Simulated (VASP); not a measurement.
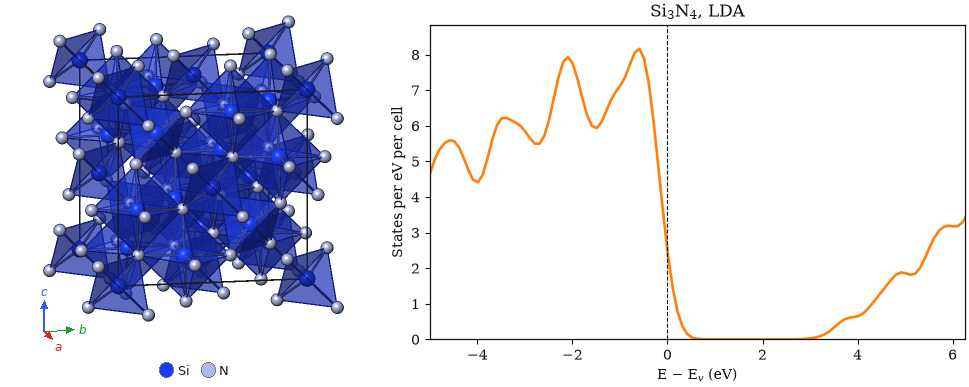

Density of states, beside the structure. Energies are counted from the top of the valence band. The DOS curve is built from the levels of the k mesh with Gaussians 0.55 eV wide, which also blur the band edges; ripples of that width can come from the mesh.

Calculation on Si₃N₄, space group Fd-3m (No. 227), 14 atoms in the primitive cell; cubic a = 7.744 Å.

Computed with VASP: LDA, VASP PAW LDA potentials, release 64 (Si, N), no spin polarisation, no spin-orbit coupling, 6×6×6 k mesh, 520 eV cutoff, Gaussian smearing of 0.03 eV.

Q: Is there a gap at the Fermi level, and how wide?

A: There is a gap; over the k points computed it is 3.26 eV.

LDA, GGA and most meta-GGA functionals understate gaps. The cell is at −6 GPa in this functional. The usual form of Si3N4 is hexagonal (α or β). The cell was derived from a database entry in an earlier step, so it needn't be the measured one.

Cost: the LDA band structure behind this (14 atoms in its input) took 3.5 min of wall time on 4 MPI ranks of Intel Xeon 6975P-C (Granite Rapids). The command was `mpirun -np 4 vasp_std > vasp.out`. The host was shared with other jobs, which can slow a run.
